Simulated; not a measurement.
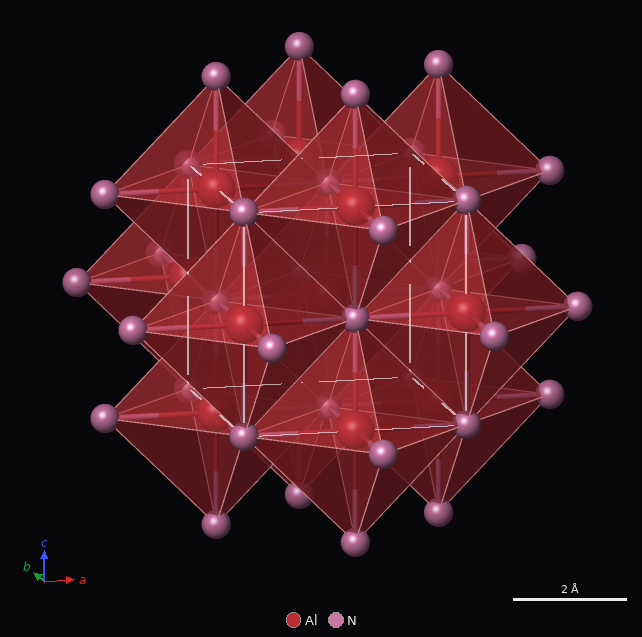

AlN, rock salt (NaCl type), space group Fm-3m (No. 225), a = 4.069 Å, b = 4.069 Å, c = 4.069 Å, α = 90.00°, β = 90.00°, γ = 90.00°. Crystal structure, polyhedral style, seen slightly off an axis. Atoms at the boundary of the conventional unit cell (the box) are drawn once for each face, edge or corner they touch. Some atoms of the next cells are drawn as well. The cell is a structure listed in the Materials Project. Other forms of this composition are known.

One fixed geometry was run with a growing share of exact exchange in a hybrid functional, screened with ω = 0.2 Å⁻¹. Alike in all runs: unnamed code; functional HSE06 form with a typed share of exact exchange; potentials built-in PAW; cutoff 420 eV; k mesh 6 × 6 × 6 on the run's cell of 2 atoms; occupations fermi-dirac, width 0.05 eV; no spin polarisation; no spin-orbit coupling.

| share of exact exchange | gap (eV) | pressure (GPa) |
| --- | --- | --- |
| 0.05 | 4.72 | -1.4 |
| 0.10 | 5.00 | -3.0 |
| 0.15 | 5.28 | -4.5 |
| 0.20 | ? | ? |
| 0.25 | 5.86 | -7.6 |
| 0.30 | 6.15 | -9.2 |

Q: How fast does the gap grow with the share, and what belongs in the row left out?

A: The line is gap = 4.43 eV + 5.74 eV × share, which gives 5.58 eV at 0.20. The run gave 5.57 eV and a pressure of -6.1 GPa.

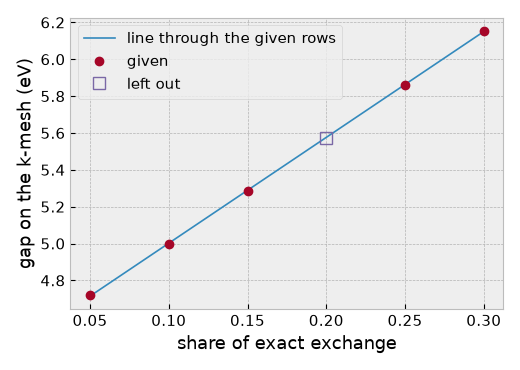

Gap against the share of exact exchange. Gaps are the least found among the computed k-points, which can miss the band edges.

Caveat: the k mesh is coarse (spacing up to 0.45 Å⁻¹), so the values aren't converged, least of all with exact exchange; the pressure holds a Pulay correction of +0.5 GPa for the finite cutoff; the PAW data sets were made with another functional, which shifts forces and pressure a little.

Time and hardware: 6 timed runs behind this (inputs of 2 atoms) took 3.1 to 3.3 s of wall time each (median 3.2 s), on 2 threads of Arm Neoverse V2. Launch command: `dft run input.yaml --threads 2 --pin off --max-ram 5632MiB --backend cpu --events-out ev --progress --plain --runs-dir out`. The hosts were shared, so the times are rough. The program was a development build.
